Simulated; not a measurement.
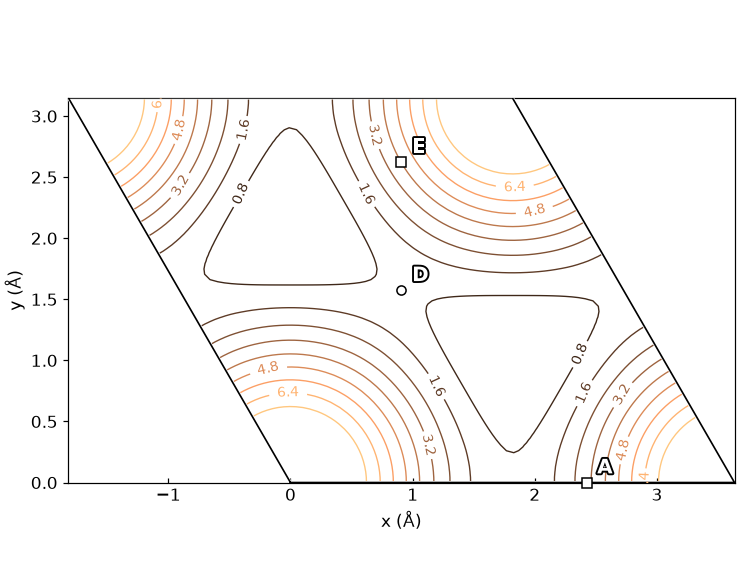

A bilayer of two ZrBrN sheets, the upper one turned by 180 degrees about the normal (12 atoms in the cell). The upper layer of a bilayer is slid over the lower one; relaxed at each slide: nothing; the origin of the map has Br7 above Br6; the distance between the facing planes is held at 3.23 Å. Places are given modulo a cell vector. The map is drawn in real space over the plane of the slide. Grid: 6 × 6 points; 7 points were computed and 29 follow by symmetry. All energies are given in meV/Å² relative to the lowest grid point. At a held distance the lowest stacking need not be the one that binds best once the distance relaxes. Level of theory: DFT PBE+D3(BJ), scalar-relativistic, plane waves, PAW. Settings: cutoff 420 eV, k-mesh 9×9×1, gaussian smearing 0.05 eV, no spin polarisation.

In the figure: contour lines labelled in meV/Å² (none above 7.2), the outline of one cell of the plane, lettered points. Between grid points the surface is interpolated.

Question: Is E the lowest point of the computed grid?

Answer: No. E lies 4.0 meV/Å² above the lowest grid point, which is at (2/6, 4/6) of the cell vectors.

Question: What kind of point is each of A, D, E: minimum, saddle, maximum or slope?

Answer: A: on a slope; D: saddle point; E: on a slope. (In these two coordinates alone; a stationary point may lie a little off the grid point.)

The run behind this (12 atoms in its input) needed 6.5 min of wall time on one thread of Intel Xeon Platinum 8375C (Ice Lake). Launch command: `dft run input.yaml --threads 1 --pin off --max-ram 3072MiB --backend cpu --events-out ev --progress --plain --runs-dir out`. The host was shared with other jobs. The program was a development build.
